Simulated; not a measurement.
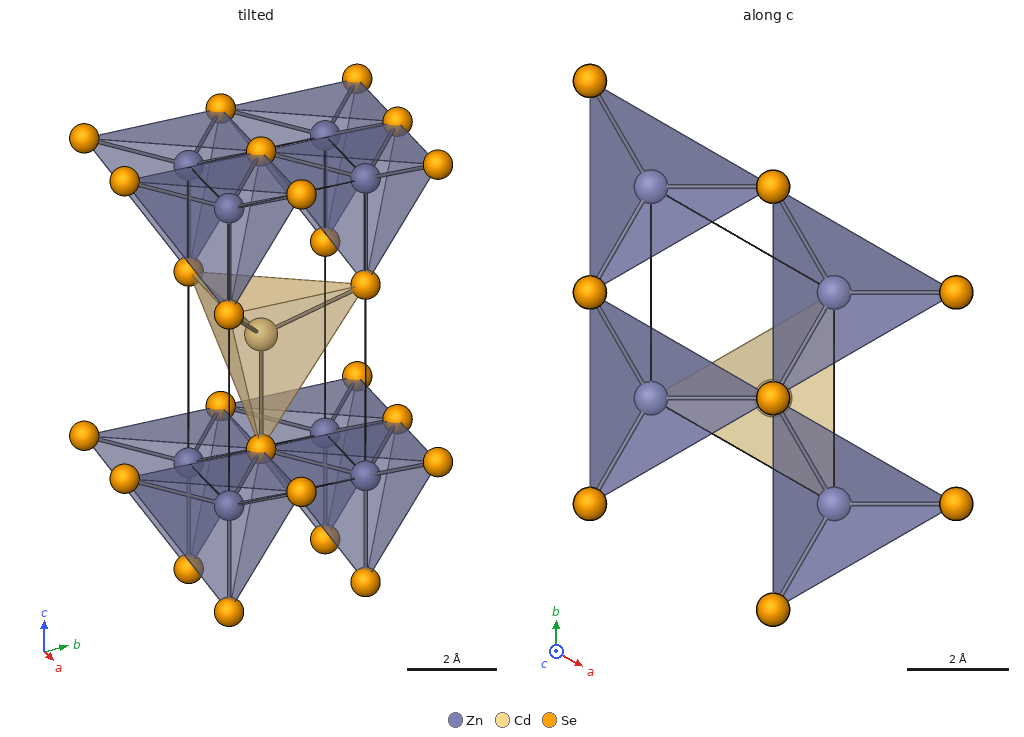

Polyhedral representation of a periodic structure, projected slightly off an axis and along the c axis. The edges of the conventional unit cell are marked. Some neighbours outside the box are added.

ZnCdSe$_{2}$, space group P3m1 (No. 156), a = 4.205 Å, b = 4.205 Å, c = 6.946 Å, α = 90.00°, β = 90.00°, γ = 120.00°. The model was built from a structure listed in the Materials Project. Earlier steps of the study may have refined or changed the cell and positions. The program was used for an electronic-structure calculation on it.

This one geometry was computed with an electronic-structure code (DFT, plane waves, PAW) at three levels of theory: PBE, r2SCAN and PBEsol.

Q: Which level gives the highest pressure at this volume, and what does that say about its equilibrium volume?

A: Highest: PBE (0.0 GPa), which points to the largest equilibrium volume. Lowest, with the smallest volume: PBEsol (-2.8 GPa). Levels within 0.5 GPa of each other can't be told apart.

Q: How does the band gap change with the level of theory?

A: PBEsol: a gap of 0.52 eV, direct; PBE: a gap of 0.63 eV, direct; r2SCAN: a gap of 1.15 eV, direct.

Q: Collect the results in a table.

A:
| level | cutoff (eV) | k-mesh of the run's cell | gap (eV) | pressure (GPa) |
| --- | --- | --- | --- | --- |
| PBE | 420 | 6×6×4 | 0.63 | 0.0 |
| r2SCAN | 500 | 6×6×4 | 1.15 | -1.7 |
| PBEsol | 420 | 6×6×4 | 0.52 | -2.8 |

Gaps are taken on the k-mesh or band path of each run.

Wall-clock times with 4 atoms in the input: PBE single point, 72 s; PBEsol single point, 1.8 min; r2SCAN single point, 2.1 min. They ran on one thread of Intel Xeon at 2.7 GHz. Launch command: `dft run input.yaml --threads 1 --pin off --max-ram 2560MiB --backend cpu --events-out ev --progress --plain --runs-dir out`. Each time covers all that its run computed. The hosts were shared with other jobs. The program was a development build.
